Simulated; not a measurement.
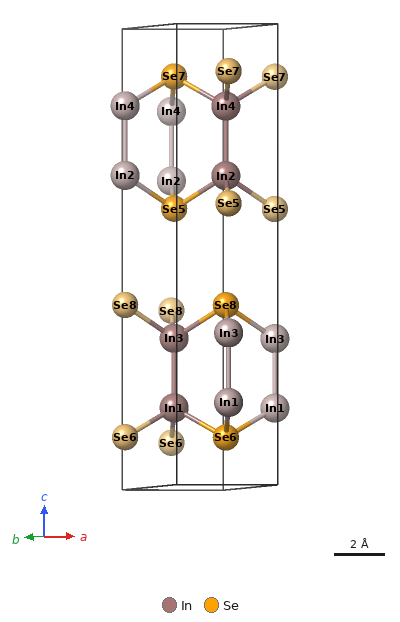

**Figure 1.** The structure of run 1 (ball-and-stick view of the cell of the calculation, seen at an oblique angle; neighbours outside the cell are drawn fainter; atoms are numbered from 1 in the order of the input). An atom can appear more than once, as a periodic image.

**Two runs on InSe**

System: InSe (P6₃/mmc, 8 atoms in the cell).
Method of run 1: DFT PBE, scalar-relativistic, plane waves, PAW, no spin polarisation.

The structure comes from a database or a generator, so it may or may not be a known phase. Text and figures count atoms from 1; the logs count them from 0 in places.

Input, run 1:
```yaml
crystal:
  lattice:
    - [4.086276634, 0.0, 0.0]
    - [-2.043138317, 3.538819372, 0.0]
    - [0.0, 0.0, 18.7098134137]
  atoms:
    - { symbol: In, position: [0.3333333333, 0.6666666667, 0.174545433] }
    - { symbol: In, position: [0.6666666667, 0.3333333333, 0.674545433] }
    - { symbol: In, position: [0.3333333333, 0.6666666667, 0.325454567] }
    - { symbol: In, position: [0.6666666667, 0.3333333333, 0.825454567] }
    - { symbol: Se, position: [0.3333333333, 0.6666666667, 0.6065304898] }
    - { symbol: Se, position: [0.6666666667, 0.3333333333, 0.1065304898] }
    - { symbol: Se, position: [0.3333333333, 0.6666666667, 0.8934695102] }
    - { symbol: Se, position: [0.6666666667, 0.3333333333, 0.3934695102] }
basis:
  ecutwfc: 420
kpoints:
  mp_grid: { grid: [12, 12, 2] }
hamiltonian:
  xc: pbe
scf:
  occupations: { method: gaussian, width: 0.02 }
output:
  forces: true
  stress: true
  eigenvalues: true
  write_density: true
  write_potential: true
  elf: true
  volumetric_format: npy
relax:
  adjacent_minimum: "off"
  f_tol: 0.01
  max_steps: 80
  cell: { stress_tol: 0.05 }
```

Launched with:
```bash
dft run input.yaml --threads 1 --pin off --max-ram 2560MiB --backend cpu --events-out ev --progress --plain --runs-dir out
```

Hardware: 1 thread of Intel Xeon @ 2.90GHz (Ice Lake), 16 GiB of memory available, shared host.

Output, shortened to warnings, some set-up lines, iterations and results (run 1):
```
Basis set: ecut = 420 eV, 5223 PW (Γ), exchange–correlation on 60×60×256 points (8 copies of the dense FFT grid, shifted against one another)
Symmetry: 24 space group operations
k-points: 38 of 288
Initial density: superposition of atomic densities (neutral atoms: chi_scale 0, normalization atom), corrected by the library's trained network
[...]
SCF iter   1: F=—  HF=-44271.906957 eV  |F-HF|=—  |Δ(HF+E_count)|=         —  Δρ=1.74e-3  dr2=1.10e-2  ethr=1.77e-3  ⟨swp⟩=6.1  Hψ=10178  notcnv=0
SCF iter   2: F=—  HF=-44271.902671 eV  |F-HF|=—  |Δ(HF+E_count)|=   4.29e-3  Δρ=8.29e-4  dr2=2.37e-3  ethr=9.47e-6  ⟨swp⟩=2.0  Hψ=4683  notcnv=0  defer=290
SCF iter   3: F=—  HF=-44271.902781 eV  |F-HF|=—  |Δ(HF+E_count)|=   1.10e-4  Δρ=3.44e-4  dr2=4.79e-4  ethr=2.04e-6  ⟨swp⟩=3.0  Hψ=3854  notcnv=0  defer=290
SCF iter   4: F=—  HF=-44271.902925 eV  |F-HF|=—  |Δ(HF+E_count)|=   1.45e-4  Δρ=9.44e-5  dr2=2.64e-5  ethr=4.13e-7  ⟨swp⟩=2.0  Hψ=3054  notcnv=0  defer=290
SCF iter   5: F=—  HF=-44271.903078 eV  |F-HF|=—  |Δ(HF+E_count)|=   1.52e-4  Δρ=3.60e-5  dr2=5.13e-6  ethr=2.27e-8  ⟨swp⟩=2.0  Hψ=3814  notcnv=0  defer=290
[...]
SCF 1 converged in 7 iterations: F = -44271.903080 eV  dr2 = 1.15e-8
[...]
SCF iter   3: F=—  HF=-44271.903080 eV  |F-HF|=—  |Δ(HF+E_count)|=   1.99e-8  Δρ=5.61e-7  dr2=1.11e-9  ethr=4.60e-12  ⟨swp⟩=2.4  Hψ=3950  notcnv=0
SCF iter   4: F=—  HF=-44271.903080 eV  |F-HF|=—  |Δ(HF+E_count)|=   3.38e-9  Δρ=1.87e-7  dr2=1.01e-10  ethr=1.00e-12  ⟨swp⟩=2.6  Hψ=4171  notcnv=0
SCF iter   5: F=-44271.903080 eV  HF=-44271.903080 eV  |F-HF|=0.00e0  |Δ(HF+E_count)|=  1.09e-10  Δρ=8.19e-8  dr2=2.68e-11  ethr=1.00e-12  ⟨swp⟩=6.2  Hψ=12165  notcnv=0
SCF 2 converged in 5 iterations: F = -44271.903080 eV  dr2 = 2.68e-11
relax step   2: F+E_penalty+E_count = -44271.90307966 eV  Δ(F+E_penalty+E_count) = -7.152e-9 eV  max|allowed force component| = 7.133e-3 eV/Å  Δτ_max = 0.0000 Å  P = +0.033 …
basis re-selected at this cell: Δ(F+E_penalty+E_count) = -7.152e-9 eV, ΔP = +0.000 GPa vs the last step (what re-selecting the basis moved, of the pressure what is left beyond the Pulay correction that the steps carried, after the strain that the cell walked since its last selection, with what the …
SCF converged after 5 iterations
Free energy (F): -44271.903080 eV
Harris-Foulkes:  -44271.903080 eV  (|F-HF|=0.00e0)
Internal energy: -44271.903080 eV  (E = F + TS)
E sigma→0 (E₀):  -44271.903080 eV
Fermi energy:    5.605698 eV
--- Per-component energies (eV) ---
  E_band       = -2013.177826
  E_kinetic    = 1441.191747
  E_local      = -17612.400813  (includes V_loc(G=0)·N_el)
  E_nonlocal   = -914.021732
  E_hartree    = 8098.518591
  E_xc         = -1275.342705
  E_vxc        = -786.069503  (∫ρ·V_xc dr)
  E_paw        = -24265.640804  (= ΣΔE_a)
  E_vpaw       = -338.912583  (= ΣTr[D̂ρ^β])
  E_aug_tail   = -0.002320  (compensation charges beyond the density's cutoff)
  E_ewald      = -9744.205043
  E_smearing   = -0.000000  (= −TS)
  E_closure    = 0.000000  (closes the sum)
  Σ components = -44271.903080   (vs F -44271.903080, Δ=0.00e0)
--- Forces (eV/Å), atoms counted from 1 ---
  atom   1  In     0.00000000     0.00000000    -0.00449326
  atom   2  In     0.00000000    -0.00000000    -0.00449326
  atom   3  In     0.00000000     0.00000000     0.00449326
  atom   4  In     0.00000000    -0.00000000     0.00449326
  atom   5  Se    -0.00000000    -0.00000000    -0.00713266
  atom   6  Se    -0.00000000    -0.00000000    -0.00713266
  atom   7  Se     0.00000000    -0.00000000     0.00713266
  atom   8  Se     0.00000000    -0.00000000     0.00713266
  max |Σ_I F_I| component: 2.08e-17 eV/Å
--- Stress (GPa, compression-positive) ---
        0.026357       0.000000      -0.000000
        0.000000       0.026357      -0.000000
       -0.000000      -0.000000       0.046626
  P = ⅓ Tr σ = 0.0331 GPa (0.331 kbar)
--- Relaxed structure (1 steps of the walk, 1 accepted, 1 SCFs on fresh bases) ---
  F+E_penalty+E_count = -44271.90307966 eV   max|allowed force component| = 7.133e-3 eV/Å   (the final SCF, on the basis selected at the relaxed cell)
  cell:  # Å, volume = 270.5550 Å³
    - [4.086276634037662, 0.0, 0.0]
    - [-2.043138317018831, 3.5388193719673833, 0.0]
    - [0.0, 0.0, 18.7098134137]
  atoms:
[...]
```

The input of run 2 differs as follows (lines with − go, lines with + come):
```diff
-  occupations: { method: gaussian, width: 0.02 }
+  occupations: { method: fixed }
-  write_density: true
-  write_potential: true
-  elf: true
-  volumetric_format: npy
-  f_tol: 0.01
-  max_steps: 80
-  cell: { stress_tol: 0.05 }
+  f_tol: 0.001
+  max_steps: 60
+  cell: { stress_tol: 0.01 }
```

What does this change do to the results?

The total energy of run 2 is 0.01 meV per atom lower, which comes with the changed settings and measures no stability. The volume per atom goes from 33.82 to 33.68 Å³. The SCF takes 50 iterations over all geometry steps against 12. On the same kind of shared host run 2 took about 5.6 times as long.

Output, shortened to warnings, some set-up lines, iterations and results (run 2):
```
Basis set: ecut = 420 eV, 5223 PW (Γ), exchange–correlation on 60×60×256 points (8 copies of the dense FFT grid, shifted against one another)
Symmetry: 24 space group operations
k-points: 38 of 288
Initial density: superposition of atomic densities (neutral atoms: chi_scale 0, normalization atom), corrected by the library's trained network
[...]
SCF iter   1: F=—  HF=-44271.906967 eV  |F-HF|=—  |Δ(HF+E_count)|=         —  Δρ=1.72e-3  dr2=1.06e-2  ethr=1.77e-3  ⟨swp⟩=4.8  Hψ=8661  notcnv=0  defer=346
SCF iter   2: F=—  HF=-44271.902643 eV  |F-HF|=—  |Δ(HF+E_count)|=   4.32e-3  Δρ=8.25e-4  dr2=2.23e-3  ethr=9.11e-6  ⟨swp⟩=2.0  Hψ=4593  notcnv=0  defer=380
SCF iter   3: F=—  HF=-44271.902829 eV  |F-HF|=—  |Δ(HF+E_count)|=   1.86e-4  Δρ=3.07e-4  dr2=4.36e-4  ethr=1.92e-6  ⟨swp⟩=2.8  Hψ=4428  notcnv=0  defer=380
SCF iter   4: F=—  HF=-44271.902920 eV  |F-HF|=—  |Δ(HF+E_count)|=   9.08e-5  Δρ=1.03e-4  dr2=2.98e-5  ethr=3.76e-7  ⟨swp⟩=2.0  Hψ=3082  notcnv=0  defer=344
SCF iter   5: F=—  HF=-44271.903079 eV  |F-HF|=—  |Δ(HF+E_count)|=   1.59e-4  Δρ=4.58e-5  dr2=7.50e-6  ethr=2.57e-8  ⟨swp⟩=2.0  Hψ=3814  notcnv=0  defer=291
[... 54 lines ...]
SCF iter   3: F=—  HF=-44271.903174 eV  |F-HF|=—  |Δ(HF+E_count)|=   1.34e-5  Δρ=1.98e-6  dr2=5.05e-10  ethr=9.26e-12  ⟨swp⟩=2.0  Hψ=3018  notcnv=0  defer=339
SCF iter   4: F=—  HF=-44271.903175 eV  |F-HF|=—  |Δ(HF+E_count)|=   4.87e-7  Δρ=8.26e-8  dr2=1.56e-11  ethr=1.00e-12  ⟨swp⟩=2.0  Hψ=3297  notcnv=0  defer=339
SCF iter   5: F=-44271.903175 eV  HF=-44271.903175 eV  |F-HF|=2.47e-10  |Δ(HF+E_count)|=  1.16e-10  Δρ=4.86e-8  dr2=1.84e-12  ethr=1.00e-12  ⟨swp⟩=12.1  Hψ=15650  notcnv=0
SCF 7 converged in 5 iterations: F = -44271.903175 eV  dr2 = 1.84e-12
relax step   7: F+E_penalty+E_count = -44271.90317498 eV  Δ(F+E_penalty+E_count) = +1.830e-4 eV  max|allowed force component| = 6.586e-4 eV/Å  Δτ_max = 0.0000 Å  P = -0.003 …
basis re-selected at this cell: Δ(F+E_penalty+E_count) = +1.830e-4 eV, ΔP = +0.000 GPa vs the last step (what re-selecting the basis moved, of the pressure what is left beyond the Pulay correction that the steps carried, after the strain that the cell walked since its last selection, with what the …
SCF converged after 5 iterations
Free energy (F): -44271.903175 eV
Harris-Foulkes:  -44271.903175 eV  (|F-HF|=2.47e-10)
Internal energy: -44271.903175 eV  (E = F + TS)
E sigma→0 (E₀):  -44271.903175 eV
Fermi energy:    5.270745 eV
--- Per-component energies (eV) ---
  E_band       = -2007.714393
  E_kinetic    = 1441.095843
  E_local      = -17509.941911  (includes V_loc(G=0)·N_el)
  E_nonlocal   = -914.015780
  E_hartree    = 8050.041683
  E_xc         = -1275.303462
  E_vxc        = -786.016831  (∫ρ·V_xc dr)
  E_paw        = -24265.641121  (= ΣΔE_a)
  E_vpaw       = -338.916790  (= ΣTr[D̂ρ^β])
  E_aug_tail   = -0.002306  (compensation charges beyond the density's cutoff)
  E_ewald      = -9798.136123
  E_smearing   = -0.000000  (= −TS)
  E_closure    = 0.000000  (closes the sum)
  Σ components = -44271.903175   (vs F -44271.903175, Δ=0.00e0)
--- Forces (eV/Å), atoms counted from 1 ---
  atom   1  In    -0.00000000    -0.00000000    -0.00012379
  atom   2  In     0.00000000     0.00000000    -0.00012379
  atom   3  In    -0.00000000    -0.00000000     0.00012379
  atom   4  In     0.00000000     0.00000000     0.00012379
  atom   5  Se    -0.00000000    -0.00000000     0.00065858
  atom   6  Se     0.00000000     0.00000000     0.00065858
  atom   7  Se    -0.00000000    -0.00000000    -0.00065858
  atom   8  Se     0.00000000     0.00000000    -0.00065858
  max |Σ_I F_I| component: 4.63e-18 eV/Å
--- Stress (GPa, compression-positive) ---
       -0.003052       0.000000       0.000000
        0.000000      -0.003052       0.000000
        0.000000       0.000000      -0.004187
  P = ⅓ Tr σ = -0.0034 GPa (-0.034 kbar)
--- Relaxed structure (6 steps of the walk, 5 accepted, 1 SCFs on fresh bases) ---
[...]
```

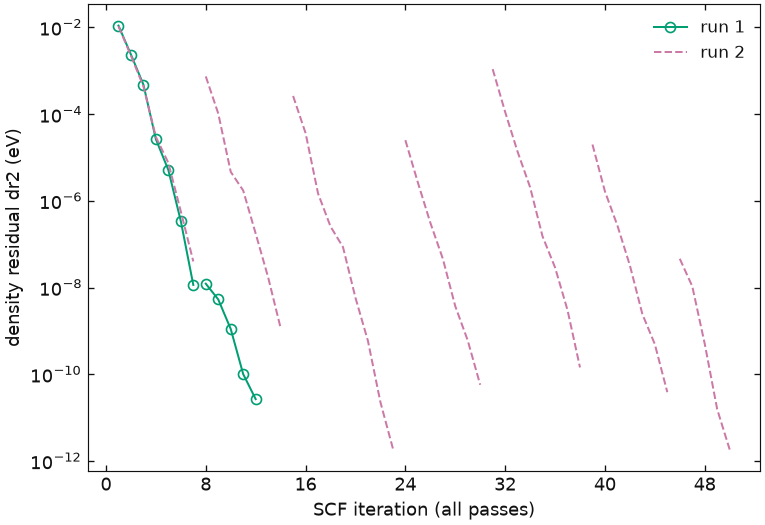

**Figure 2.** Convergence of the two runs: density residual dr2 against the SCF iteration. A break in a curve parts two SCF passes. Run 1 takes 12 iterations in all, and run 2 takes 50.

The two runs side by side:

```csv
quantity,run 1,run 2
outcome,converged,converged
free energy per atom (eV),−5533.9879,−5533.9879
gap on the mesh (eV),0.80,0.77
pressure (GPa),0.03,0.00
volume per atom (Å³),33.82,33.68
largest force (eV/Å),0.007,0.001
SCF iterations,12,50
irreducible k-points,38,38
wall time (shared host),69 s,6.5 min
```
